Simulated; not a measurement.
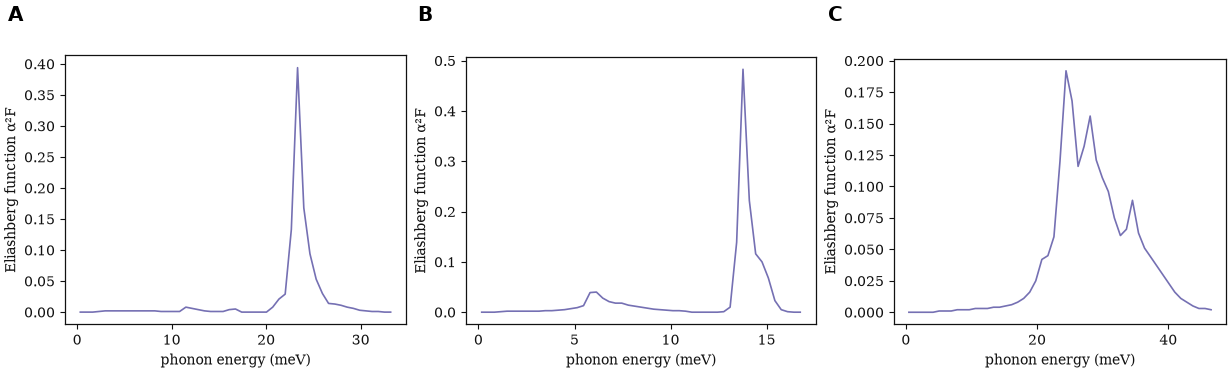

Each panel shows the Eliashberg function α²F against phonon energy for one of these solids: LaBi, Fm-3m (No. 225), 35.2 Å³/atom; LaP, Fm-3m (No. 225), 26.7 Å³/atom; TiRu, Pm-3m (No. 221), 14.1 Å³/atom.

How it was computed, with an electronic-structure code: plane-wave density functional theory, PAW datasets, Methfessel-Paxton smearing 0.2 eV: Eliashberg function alpha2F from a displaced supercell, averaged over each step of the axis. Level: PBEsol, no spin polarisation.

Question: Match the panels to the solids.

Answer: A is LaP (Eliashberg function α²F from 0.000 to 0.394); B is LaBi (Eliashberg function α²F from 0.000 to 0.483); C is TiRu (Eliashberg function α²F from 0.000 to 0.192).

For LaBi, limits of the calculation: no spin-orbit coupling, which matters for these elements; not converged in the fine mesh; small supercell, couplings not converged in it.

For LaP, limits of the calculation: no spin-orbit coupling, which matters for these elements; not converged in the fine mesh; small supercell, couplings not converged in it.

For TiRu, limits of the calculation: not converged in the fine mesh; small supercell, couplings not converged in it.

Cost: 3 timed runs behind this (PBEsol phonon) took 13 to 48 s of wall time each, on 8 threads of AMD EPYC 9R45 (Zen 5) or Intel Xeon Platinum 8488C (Sapphire Rapids). Launch command: `dft run input.yaml --threads 8 --pin off --max-ram 15360MiB --backend cpu --events-out ev --progress --plain --runs-dir out`. The hosts were shared, so the times are rough. The program was a development build.
